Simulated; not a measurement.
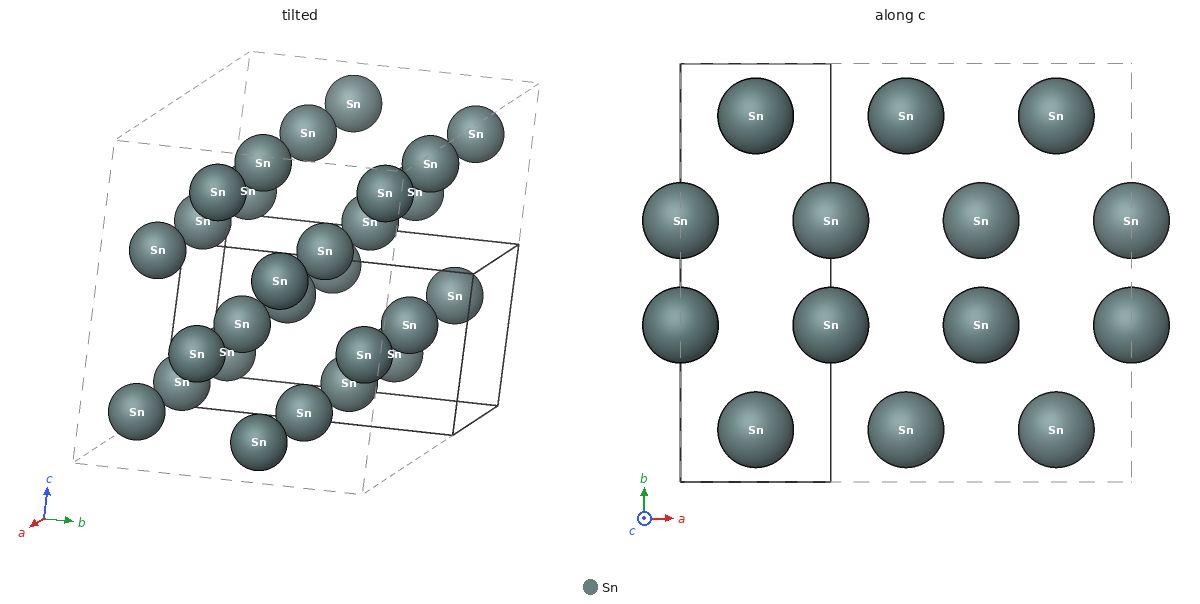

Spheres-only representation of a periodic structure, projected slightly off an axis and along the c axis. The picture spans 3×1×2 cells, one conventional unit cell being drawn with solid lines. Cell: a = 3.182 Å, b = 8.330 Å, c = 4.339 Å, α = 90.00°, β = 109.87°, γ = 90.00°.

What can be read from this drawing?

- The element is tin.
- Space group: C2/c (No. 15). Lattice: base-centred monoclinic.
- The cell holds four atoms.
- About every Sn there are six Sn at about 3.0 to 3.2 Å.

Origin of the cell: a structure as deposited in the Crystallography Open Database. The cell was then strained or its atoms displaced on purpose. The program was used for an electronic-structure calculation on it.

Run time: the run behind this (2 atoms in its input) took 32 s on one thread of AMD EPYC 9R45 (Zen 5), with a peak memory of 1.3 GiB. The host was shared, and the program was a development build.
